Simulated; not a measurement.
Consider SiW3.

Input file:

```
crystal:
  lattice:
    - [-2.6771500149, 2.6771500149, 2.4629780137]
    - [2.6771500149, -2.6771500149, 2.4629780137]
    - [2.6771500149, 2.6771500149, -2.4629780137]
  atoms:
    - { symbol: Si, position: [0.0, 0.0, 0.0] }
    - { symbol: W, position: [0.5, 0.5, 0.0] }
    - { symbol: W, position: [0.5, 0.0, 0.5] }
    - { symbol: W, position: [0.0, 0.5, 0.5] }
basis:
  ecutwfc: 420
kpoints:
  mp_grid: { grid: [14, 14, 14] }
hamiltonian:
  xc: pbe
scf:
  occupations: { method: gaussian, width: 0.15 }
output:
  forces: true
  stress: true
  eigenvalues: true
  write_density: true
  write_potential: true
  elf: true
  volumetric_format: npy
```

Launched as:

```sh
dft run input.yaml --threads 1 --pin off --max-ram 2560MiB --backend cpu --events-out ev --progress --plain --runs-dir out
```

Below, planes, directions and counts refer to the conventional cell (a = 5.35 Å, b = 5.35 Å, c = 4.93 Å, α = 90.00°, β = 90.00°, γ = 90.00°).

Space group I4/mmm; a cell that goes back to a database of computed crystals (as listed there, or changed since), not necessarily the ambient phase; computed pressure about 3 GPa in this cell.

All numbers below come from DFT PBE, scalar-relativistic, plane waves, PAW.

What can the converged valence pseudo-density and electron localisation function tell about the bonding?

Answer. Si–W (2.46 Å): the density is about 0.53 e/Å³ at the midpoint; the ELF peaks at about 0.75 in the valence shell of Si, 0.9 Å from its nucleus, and is about 0.50 at the midpoint.
W–W (2.46 Å): the density is about 0.68 e/Å³ at the midpoint; the ELF is about 0.40 at the midpoint.
Si–W (2.68 Å): ρ is about 0.35 e/Å³ halfway; the ELF peaks at about 0.75 in the valence shell of Si, 0.9 Å from its nucleus, and is about 0.45 at the midpoint.
W–W (2.68 Å): ρ is about 0.49 e/Å³ halfway; the ELF is about 0.45 at the midpoint.

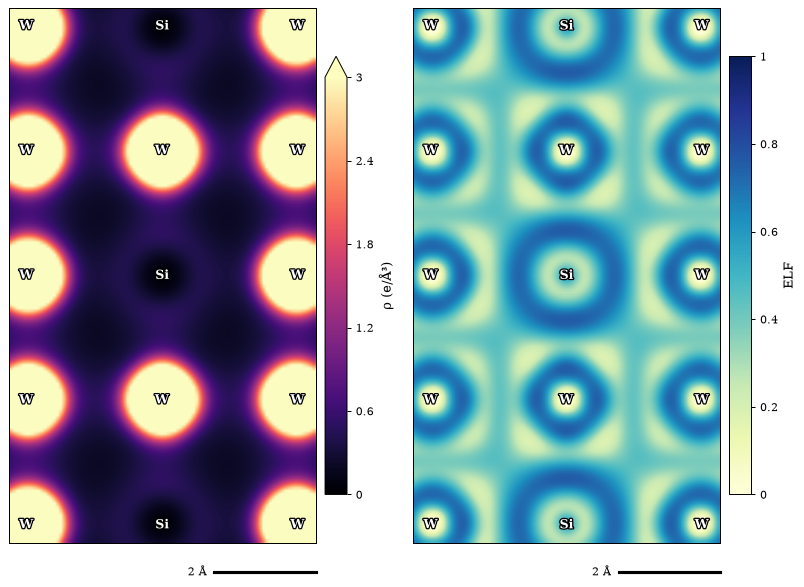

Computed valence pseudo-density and electron localisation function on the (010) plane of the conventional cell, in this order. 

The density is the valence pseudo-density of a PAW calculation; it isn't the true density close to the nuclei.

The PBE single point behind this (4 atoms in its input) took 26 s on one thread of Intel Xeon Platinum 8259CL (Skylake/Cascade Lake), with a peak memory of 0.64 GiB. The host was shared with other jobs. The program was a development build.
